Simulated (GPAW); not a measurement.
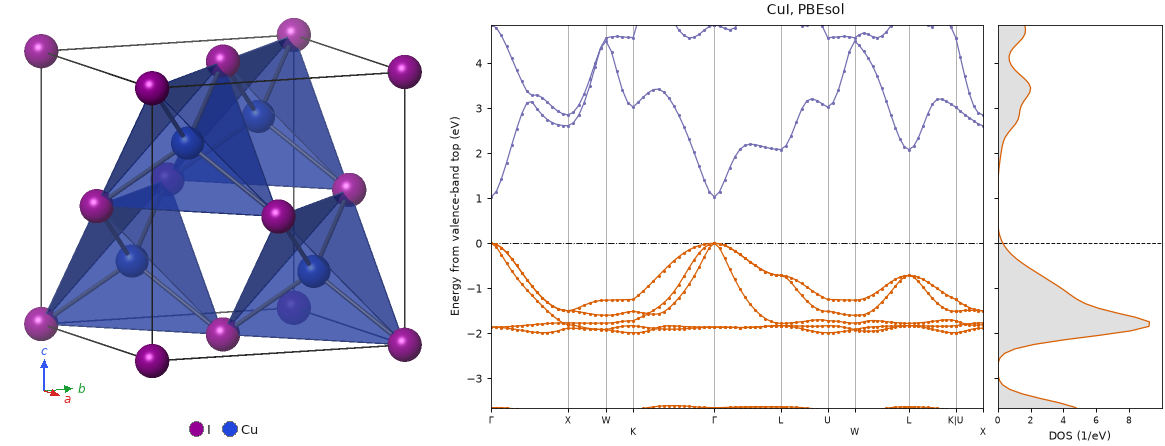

Band structure and density of states, beside the structure. Energies are counted from the top of the valence band. The DOS curve is built from the levels of the k mesh with Gaussians 0.55 eV wide, which also blur the band edges; ripples of that width can come from the mesh.

The GPAW input:

```python
from ase import Atoms
from ase.dft.bandgap import bandgap
from ase.io import write
from ase.units import GPa
from gpaw import GPAW, PW, setup_paths

setup_paths.insert(0, '.')

atoms = Atoms(['I', 'Cu'],
              cell=[[0.0, 3.0315, 3.0315],
                    [3.0315, 0.0, 3.0315],
                    [3.0315, 3.0315, 0.0]],
              scaled_positions=[[0.0, 0.0, 0.0],
                                [0.75, 0.75, 0.75]],
              pbc=True)

calc = GPAW(mode=PW(600),
            xc='PBEsol',
            kpts={'size': (8, 8, 8), 'gamma': True},
            occupations={'name': 'fermi-dirac', 'width': 0.05},
            nbands=19,
            convergence={'density': 1e-05, 'energy': 1e-05},
            maxiter=150,
            txt='gpaw.txt')
atoms.calc = calc
energy = atoms.get_potential_energy()
forces = atoms.get_forces()
stress = atoms.get_stress()
calc.write('gs.gpw')
write('result.traj', atoms)
print(f'Energy: {energy:.6f} eV')
print('Forces (eV/A):')
print(forces.round(4))
print('Stress (GPa):', (stress / GPa).round(3))
print('Fermi level:', round(calc.get_fermi_level(), 4), 'eV')
print(f'Gap: {bandgap(calc)[0]:.4f} eV, direct: {bandgap(calc, direct=True)[0]:.4f} eV')

path = atoms.cell.bandpath('GXWKGLUWLK,UX', npoints=100, eps=1e-4)
bs_calc = calc.fixed_density(kpts=path, symmetry='off', nbands=31,
                             convergence={'bands': 'CBM+6.0', 'eigenstates': 1e-6}, txt='bands.txt')
bs = bs_calc.band_structure()
bs.write('bs.json')
print(f'Gap on the path: {bandgap(bs_calc)[0]:.4f} eV')
```

System: zincblende CuI, space group F-43m (No. 216), 2 atoms in the primitive cell.

Level of theory: PBEsol, PAW data sets generated in the run's folder for this functional, no spin polarisation, no spin-orbit coupling, 8×8×8 k mesh, 600 eV cutoff; code GPAW 26.7.0.

Question: Read off the fundamental gap and say whether it is direct.

Answer: The material is gapped. The gap along this path is 1.03 eV and direct: both edges lie at Γ.

Question: How much do the top valence band and the lowest conduction band disperse along the path?

Answer: The top valence band spans 1.5 eV and the lowest conduction band 3.5 eV.

Question: Where is the tallest peak of the filled states in the window?

Answer: Within the window shown, the tallest peak of the filled states lies 1.7 eV under the valence-band top, at about 9.2 states per eV and cell.

Question: What are the direct gaps at Γ, X and L?

Answer: The direct gaps are 1.03 eV at Γ, 4.11 eV at X and 2.80 eV at L.

Question: How many bands meet at the valence-band top?

Answer: Three bands meet at the valence-band top at Γ: it is triply degenerate (spin aside).

Spin-orbit coupling is left out, which matters for I. LDA, GGA and most meta-GGA functionals understate gaps.

Time and hardware: the PBEsol band structure behind this (2 atoms in its input) took 68 s on one thread of Arm Neoverse V1. The host was shared with other jobs, which can slow a run.
